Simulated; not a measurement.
# Calculations on Ta2C

### Vibrations

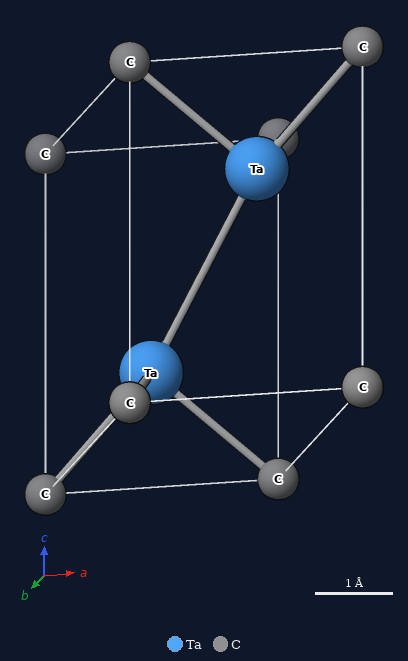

Lattice vibrations of solid Ta$_{2}$C, space group P-3m1 (No. 164), at the zone centre. A ball-and-stick model of the cell of the calculation, seen from a free direction.

The calculation used an electronic-structure code, DFT LDA, scalar-relativistic, plane waves, PAW.

The input:
```yaml
crystal:
  lattice:
    - [3.0771279761, 0.0, 0.0]
    - [-1.5385639881, 2.664870998, 0.0]
    - [0.0, 0.0, 4.8881532993]
  atoms:
    - { symbol: Ta, position: [0.3333333333, 0.6666666667, 0.2530795648] }
    - { symbol: Ta, position: [0.6666666667, 0.3333333333, 0.7469204352] }
    - { symbol: C, position: [0.0, 0.0, 0.0] }
basis:
  ecutwfc: 420
kpoints:
  mp_grid: { grid: [18, 18, 10] }
hamiltonian:
  xc: lda
scf:
  occupations: { method: fermi_dirac, width: 0.15 }
output:
  eigenvalues: true
phonons:
  method: dfpt
  eigenvectors: true
```

Launched with:
```bash
dft run input.yaml --threads 1 --pin off --max-ram 3072MiB --backend cpu --events-out ev --progress --plain --runs-dir out
```

The frequencies depend somewhat on the k-mesh and the smearing.

Question: Give the spectrum at this point.

Answer: The calculation's cell holds 3 atoms, so there are 6 optical modes, in 4 levels. The optical modes span E_g + A₁g + A₂u + E_u. No level is unstable.

```json
{"level": "1", "symmetry": "E_g", "frequency (cm⁻¹)": "130", "activity": "Raman-active"}
{"level": "2", "symmetry": "A₁g", "frequency (cm⁻¹)": "220", "activity": "Raman-active"}
{"level": "3", "symmetry": "A₂u", "frequency (cm⁻¹)": "655", "activity": "infrared-active"}
{"level": "4", "symmetry": "E_u", "frequency (cm⁻¹)": "674", "activity": "infrared-active"}
```

The crystal is a metal, so free carriers screen the infrared response.

The modes drawn as arrows (one member of each degenerate set):

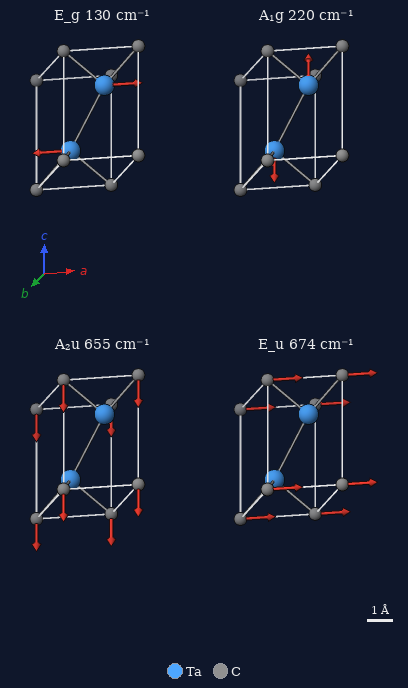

### Softest mode

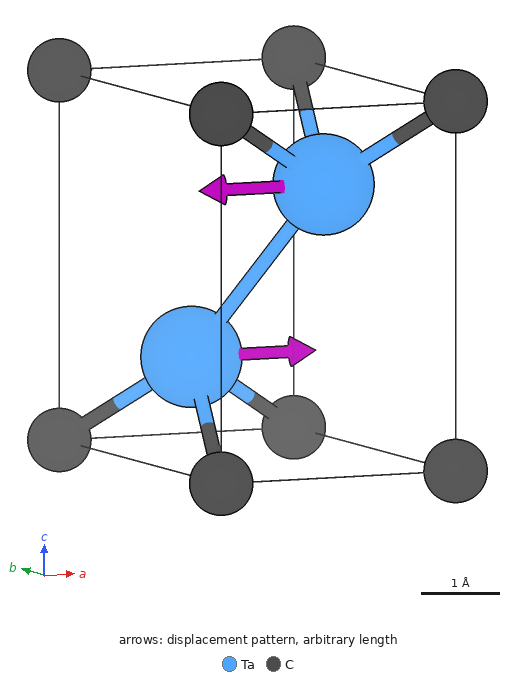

The lowest optical mode of a crystal of Ta$_{2}$C, space group P-3m1 (No. 164), at the zone centre. Displacements are drawn as purple arrows; their common scale and sign are arbitrary. The picture is a ball-and-stick view of the cell of the calculation, seen from a free direction.

The calculation used an electronic-structure code, DFT PBEsol, scalar-relativistic, plane waves, PAW. Settings: plane-wave cutoff 420 eV; k-point mesh 18 × 18 × 10; occupations fermi dirac; smearing width 0.15 eV; no spin polarisation.

The frequencies depend somewhat on the k-mesh and the smearing.

Q: Is the structure stable against all modes at this point?

A: Yes: this softest mode has a real frequency, and so have all others here. That speaks for this wave vector alone: the rest of the zone wasn't checked in this run. This is the E_g mode (doubly degenerate; one member of the set is drawn) at 129 cm⁻¹, the lowest optical level, Raman-active by symmetry. The C atoms stay at rest; all motion is along a; atoms of one kind move against one another, with no net shift of their sublattice.

### Softest mode

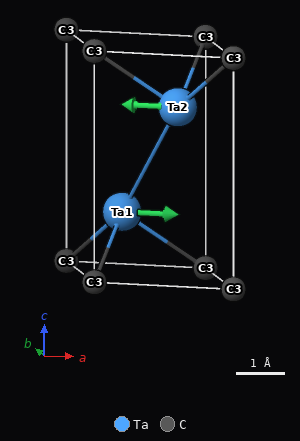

The lowest optical mode of crystalline Ta₂C, space group P-3m1 (No. 164), at the zone centre. Displacements are drawn as green arrows; their common scale and sign are arbitrary. The picture is a ball-and-stick view of the cell of the calculation, seen slightly off an axis.

Method: DFT r2SCAN, scalar-relativistic, plane waves, PAW.

Input
```yaml
crystal:
  lattice:
    - [3.1108465621, 0.0, 0.0]
    - [-1.5554232811, 2.69407215, 0.0]
    - [0.0, 0.0, 4.942297812]
  atoms:
    - { symbol: Ta, position: [0.3333333333, 0.6666666667, 0.2534420307] }
    - { symbol: Ta, position: [0.6666666667, 0.3333333333, 0.7465579693] }
    - { symbol: C, position: [0.0, 0.0, 0.0] }
basis:
  ecutwfc: 500
kpoints:
  mp_grid: { grid: [18, 18, 10] }
hamiltonian:
  xc: r2scan
scf:
  occupations: { method: fermi_dirac, width: 0.15 }
output:
  eigenvalues: true
phonons:
  method: dfpt
  eigenvectors: true
```

Command:
```bash
dft run input.yaml --threads 1 --pin off --max-ram 3072MiB --backend cpu --events-out ev --progress --plain --runs-dir out
```

The frequencies depend somewhat on the k-mesh and the smearing.

Is this crystal at a minimum with respect to the drawn distortion?

Answer. Yes: this softest mode has a real frequency, and so have all others here. That speaks for this wave vector alone: the rest of the zone wasn't checked in this run. This is the E_g mode (doubly degenerate; one member of the set is drawn) at 3.74 THz, the lowest optical level, Raman-active by symmetry. The C atoms stay at rest; all motion is along a; atoms of one kind move against one another, with no net shift of their sublattice.

Wall-clock times: PBEsol phonon run, 2.6 min on one thread of Intel Xeon 6975P-C (Granite Rapids); LDA phonon run, 4.6 min on one thread of Arm Neoverse V2; r2SCAN phonon run, 11 min on one thread of Intel Xeon 6975P-C (Granite Rapids). Each time covers all that its run computed. The hosts were shared with other jobs. The program was a development build.
